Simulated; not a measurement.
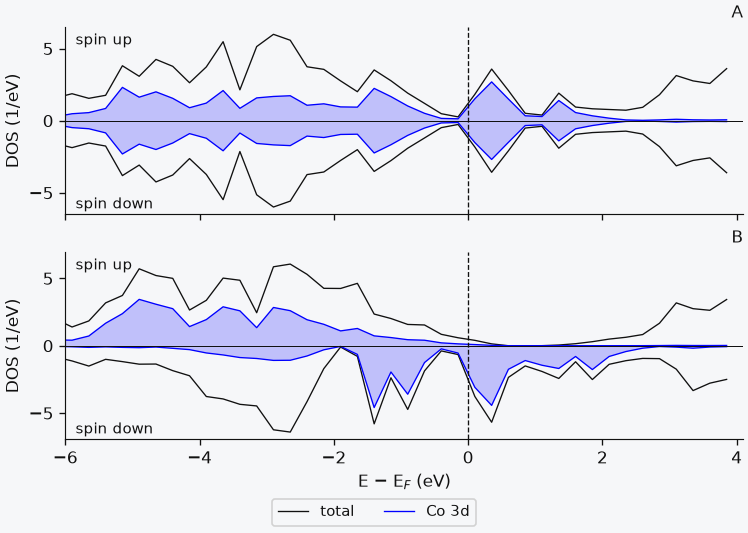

Spin-resolved densities of states of BaCoS2, space group P2/c, 8 atoms in the cell, in two magnetic states on the same cell (spin down negative; each from its own Fermi level). Computed with an electronic-structure code: DFT with r2SCAN, PAW plane waves, spin-polarised, 6×2×4 k mesh, 500 eV cutoff, Methfessel-Paxton smearing of 0.025 eV.

Which panel is which state: antiferromagnetic and ferromagnetic?

A is antiferromagnetic (net moment 0.0 μB, local moments 5.4 μB in all, metal); B is ferromagnetic (net moment 5.5 μB, local moments 5.6 μB in all, metal). Unequal spin channels mark a net moment; equal ones mean that moments cancel or are absent.

Which of these states is lowest in energy?

The two lowest lie within 2 meV an atom, the antiferromagnetic one lower, which is too close to call at this level.

Two timed runs behind this (inputs of 8 atoms) needed 3.6 min of wall time each, on one thread (processor not recorded). The program was a development build.
